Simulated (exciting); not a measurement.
**Sb: 7 runs along one coordinate**

System: Sb (Fm-3m, 1 atom in the cell).
Method: Kohn-Sham DFT of a periodic cell, PBEsol, all-electron LAPW+lo, shipped species files, no spin polarisation (exciting sodium).

The 7 runs differ only in the geometry, by an even scaling of the cell at fixed fractional positions. The structure derives from a Materials Project entry.

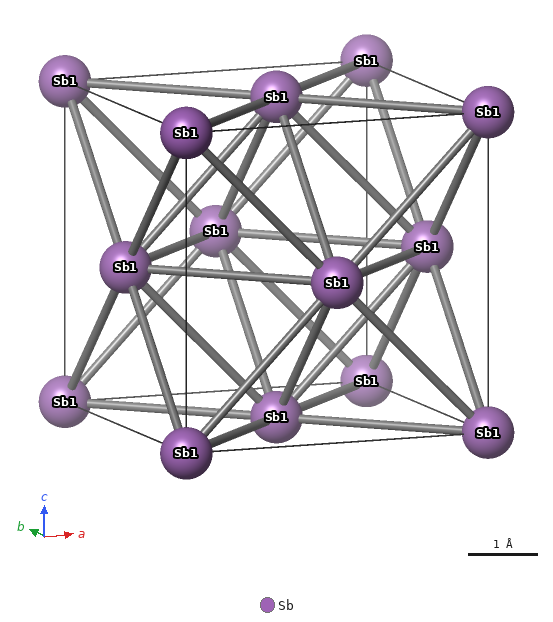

Figure 1. The structure of run 4 (ball-and-stick view of the cell 4 times as large as that of the calculation, set on its symmetry axes, seen slightly off an axis; atoms are numbered from 1 in the order of the input).

### Input of run 4
```
<input>
  <title>Sb</title>
  <structure speciespath="./" tshift="false">
    <crystal scale="1">
      <basevect>0.000000000000 4.480998940891 4.480998940891</basevect>
      <basevect>4.480998940891 0.000000000000 4.480998940891</basevect>
      <basevect>4.480998940891 4.480998940891 0.000000000000</basevect>
    </crystal>
    <species speciesfile="Sb.xml" rmt="2.3">
      <atom coord="0.000000000000 0.000000000000 0.000000000000"/>
    </species>
  </structure>
  <groundstate do="fromscratch" ngridk="10 10 10" rgkmax="9" gmaxvr="14" lmaxapw="10" lmaxmat="10" lmaxvr="8" xctype="GGA_PBE_SOL" stype="Fermi Dirac" swidth="0.00183747" nempty="8" ValenceRelativity="iora*" epsengy="1e-05" epspot="1e-05" maxscl="60" tforce="true" outputlevel="normal"/>
</input>
```

Command:
```bash
OMP_NUM_THREADS=1 exciting_smp
```

Lattice vectors (Å) and fractional positions of run 4:
```
   0.000000    2.371243    2.371243
   2.371243    0.000000    2.371243
   2.371243    2.371243    0.000000
Sb  0.000000  0.000000  0.000000
```

Run 6 has the same physical settings and fractional positions; its lattice vectors (Å) are:
```
   0.000000    2.402447    2.402447
   2.402447    0.000000    2.402447
   2.402447    2.402447    0.000000
```

### Results, with one run withheld

```csv
run,volume per atom (Å³),"free energy per atom, from the lowest run given (meV)"
1,25.066,8.93
2,25.599,2.21
3,26.133,0.00
4,26.666,1.65
5,27.199,7.60
6,27.733,?
7,28.266,30.39
```

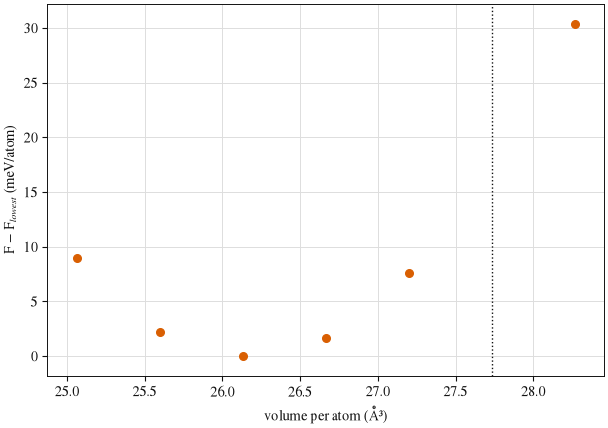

Figure 2. Free energy per atom of the runs given; the dotted line marks run 6.

Estimate the energy of run 6 from the others.

A cubic polynomial in V^(−2/3) (the Birch–Murnaghan form), fitted to the 6 runs given, misses them by at most 0.10 meV per atom. With x = V^(−2/3) − 0.11264 Å⁻², it reads F = 0.52207 − 1482.4 x + 9.0118e+05 x² − 1.0902e+07 x³ (meV per atom). At run 6 it gives 17.18 meV per atom, and the run itself gives 17.45. The fit has its minimum at 26.161 Å³ per atom, where V d²F/dV² gives 61.3 GPa: the bulk modulus at this level, since symmetry fixes the shape and the positions.

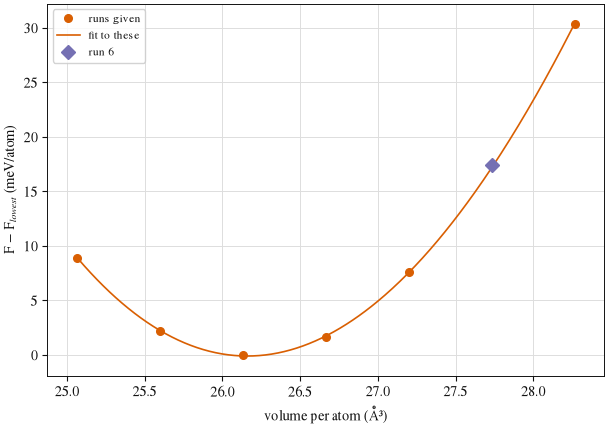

Figure 3. The fit and the withheld run.

### Some lines of the output (run 6)
```
[...]
 Absolute change in total energy   (target) :  0.380831E-02  ( 0.100000E-04)
 Total energy                               :     -6480.82200892
 Fermi energy                               :         0.27202489
 DOS at Fermi energy (states/Ha/cell)       :        20.12769845
 Absolute change in total energy   (target) :  0.164531E-03  ( 0.100000E-04)
 Total energy                               :     -6480.82200478
 Fermi energy                               :         0.27202492
 DOS at Fermi energy (states/Ha/cell)       :        20.12770785
 Absolute change in total energy   (target) :  0.414052E-05  ( 0.100000E-04)
 Total energy                               :     -6480.82200472
 DOS at Fermi energy (states/Ha/cell)       :        20.12770729
 Absolute change in total energy   (target) :  0.672298E-07  ( 0.100000E-04)
 Total energy                               :     -6480.82200441
 DOS at Fermi energy (states/Ha/cell)       :        20.12770665
```

Wall-clock times: PBEsol equation of state (6 runs), 19 to 21 s each; PBEsol single point, 20 s. They ran on one thread of Arm Neoverse V2. The times give a sense of scale, and aren't a controlled comparison. The hosts were shared with other jobs, which can slow a run.
